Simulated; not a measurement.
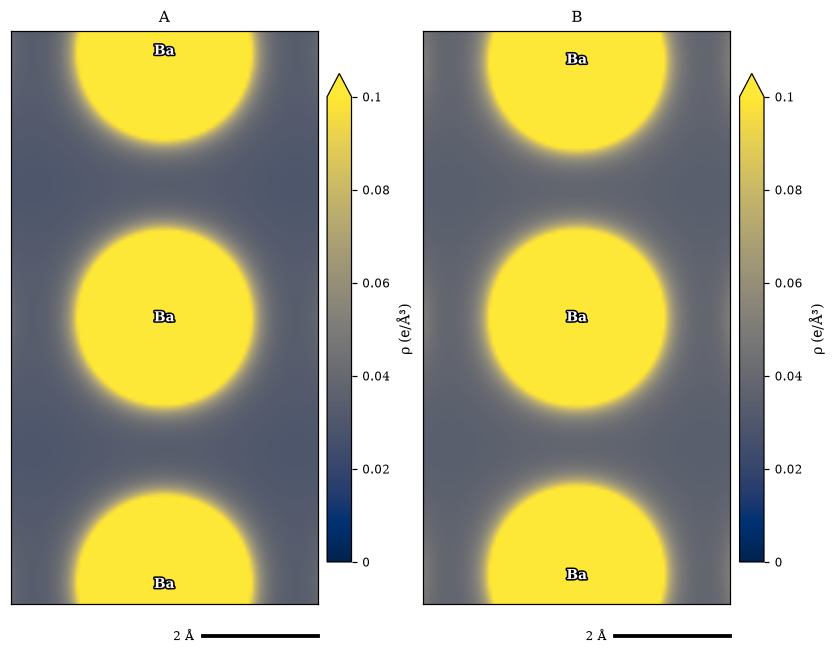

Ba. The valence electron density of two cells that differ in size, on the (110) plane of each (indices in the axes of the calculation cell), at one length scale and on one colour scale; one has 63.5 and the other 70.3 Å³ an atom.

These are results of Kohn-Sham DFT of a periodic cell, PBE, built-in PAW, not measurements.

Core electrons are frozen (PAW), and the valence fields are smoothed inside the atomic spheres.

> Which is the denser cell? Describe the effect of the change.

Panel B is the smaller cell, by 10 % in volume. From the larger cell to the smaller, the shortest Ba–Ba contact goes from 4.63 to 4.48 Å, and the density at its midpoint from 0.03 to 0.04 e/Å³; the pressure goes from −0.6 to 0.2 GPa.

Cost: of two timed runs behind this (PBE single point), the shorter took 1 s of wall time and the longer 1.1 s, on one thread of Intel Xeon at 2.3 GHz. The hosts were shared with other jobs. The program was a development build.
